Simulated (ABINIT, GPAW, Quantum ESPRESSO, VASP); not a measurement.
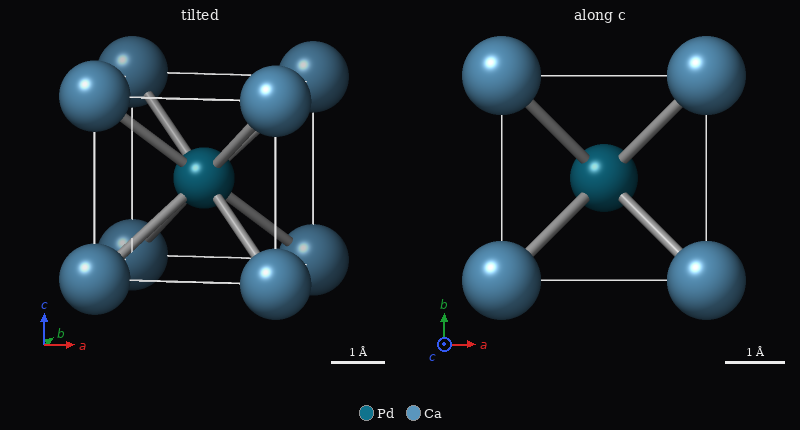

CaPd, caesium chloride (CsCl, B2) type, space group Pm-3m (No. 221), a = 3.506 Å, b = 3.506 Å, c = 3.506 Å, α = 90.00°, β = 90.00°, γ = 90.00° (21.54 Å³/atom). The structure above is drawn in ball-and-stick style and viewed slightly off an axis and along the c axis. The parallelepiped is the conventional unit cell. The cell is a structure listed in the Materials Project. It needn't be the stable form of this composition.

The cell was scaled uniformly, at fixed shape and fractional positions, in four programs or potential sets. Alike in all runs: functional PBE; k mesh 8 × 8 × 8 on the run's cell of 2 atoms; occupations fermi-dirac, width 0.05 eV; no spin polarisation; no spin-orbit coupling.

Energies from ABINIT (JTH PAW PBE v2.0):

| volume (Å³/atom) | E − E(lowest point) (meV/atom) |
| --- | --- |
| 20.250 | 35.50 |
| 20.680 | 20.74 |
| 21.111 | 10.29 |
| 21.542 | 3.63 |
| 21.973 | 0.38 |
| 22.404 | 0.00 |
| 22.835 | 2.51 |

Q: Fit a third-order Birch-Murnaghan equation of state to these points.

A: V0 = 22.23 Å³/atom (a0 = 3.542 Å), B0 = 54.1 GPa and B0′ = 4.9. V0 lies 3.2 % above the volume of the cell as given.

The same fit in all programs:

| program | V0 (Å³/atom) | a0 (Å) | B0 (GPa) | B0′ |
| --- | --- | --- | --- | --- |
| ABINIT (JTH PAW PBE v2.0) | 22.23 | 3.542 | 54.1 | 4.9 |
| VASP (PBE potentials, release 64 Pd, Ca_sv) | ? | ? | ? | ? |
| Quantum ESPRESSO (SSSP 1.3 efficiency) | 22.20 | 3.541 | 55.5 | 4.3 |
| GPAW (PAW data 1.2.1) | 22.37 | 3.550 | 55.4 | 4.3 |

Q: Estimate the row of VASP (PBE potentials, release 64 Pd, Ca_sv).

A: V0 = 22.29 Å³/atom, a0 = 3.546 Å, B0 = 55.2 GPa and B0′ = 4.3. The other rows span 22.20 to 22.37 Å³/atom and 54.1 to 55.5 GPa.

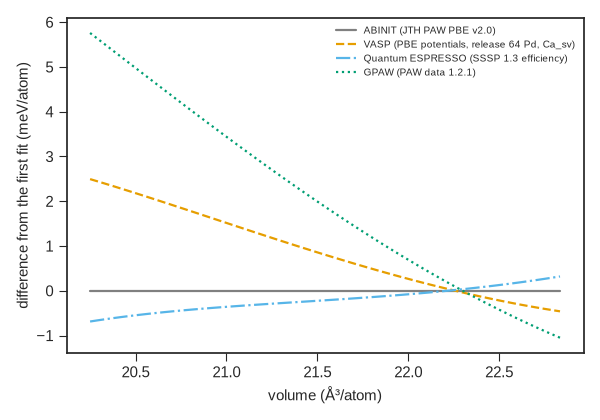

Each fitted curve, counted from its own minimum, less that of ABINIT (JTH PAW PBE v2.0). With one functional throughout, the spread comes from potentials, basis sets and numerical settings; B0′ is uncertain by a few tenths over so narrow a range.

Wall times with 2 atoms in the input: PBE equation of state in Quantum ESPRESSO, 3.5 min on one thread. Each time covers all that its run computed. The hosts were shared, so the times are rough. Quantum ESPRESSO was version 7.5.
